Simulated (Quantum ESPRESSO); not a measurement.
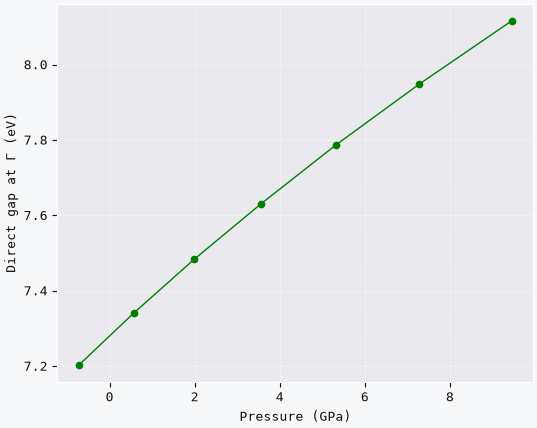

Direct gap at Γ.

System: cubic perovskite-type KMgF$_{3}$, space group Pm-3m, 5 atoms in the cell. The cell is scaled uniformly. Quantum ESPRESSO 7.5; PBE, SSSP 1.3 efficiency PBE, no spin polarisation, no spin-orbit coupling, 7×7×7 k mesh, 816 eV cutoff, Fermi-Dirac smearing of 0.05 eV.

How does this gap move from −0.7 GPa to 9.5 GPa?

Answer. Γ rises by 0.92 eV.

What is the pressure coefficient?

Answer. A straight line through the points has a slope of +90 at Γ (meV per GPa). The points bend away from straight lines by up to 0.03 eV, so these are means over the range.

The values:
| pressure | Γ (eV) | volume (Å³/atom) |
| --- | --- | --- |
| −0.7 GPa | 7.20 | 13.43 |
| 0.6 GPa | 7.34 | 13.17 |
| 2.0 GPa | 7.48 | 12.92 |
| 3.6 GPa | 7.63 | 12.67 |
| 5.3 GPa | 7.79 | 12.41 |
| 7.3 GPa | 7.95 | 12.16 |
| 9.5 GPa | 8.12 | 11.91 |

The smallest gap over all k points computed is 6.91, 7.05, 7.19, 7.34, 7.50, 7.66 and 7.83 eV in turn; it lies up to 0.29 eV under the lowest value plotted. LDA, GGA and most meta-GGA functionals understate gaps. A mesh with an odd division misses points of the zone boundary, where a smaller gap can lie.

Cost: 7 timed runs behind this (PBE single point; inputs of 5 atoms) took 35 to 38 s of wall time each (median 36 s), on one thread of Arm Neoverse V1. Launch command: `OMP_NUM_THREADS=1 pw.x -in pw.in > pw.out`. The hosts were shared, so the times are rough.
